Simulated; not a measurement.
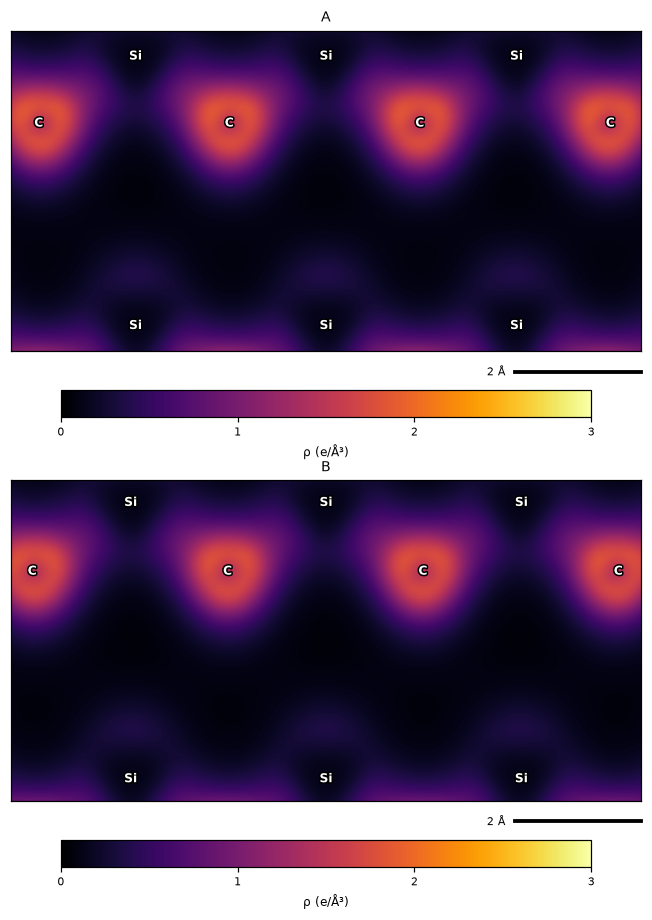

SiC. The valence electron density of two cells that differ in size, on the (011̄) plane of each (indices in the axes of the calculation cell), at one length scale and on one colour scale: B has 10.6 Å³ an atom and A 9.8.

These are results of DFT PBEsol, scalar-relativistic, plane waves, PAW, not measurements.

What changes from the larger cell to the smaller?

Answer. From the larger cell to the smaller, the shortest Si–C contact goes from 1.89 to 1.84 Å, and the density at its midpoint from 0.87 to 0.95 e/Å³; the pressure goes from −5 to 13 GPa; the Kohn–Sham gap goes from 1.2 eV to 1.0 eV.

PAW datasets: the set soft_1.

Timing: of two timed runs behind this (PBEsol single point), the shorter needed 4.8 s of wall time and the longer 5.1 s, on one thread of Arm Neoverse V2. Shared hosts; development build.
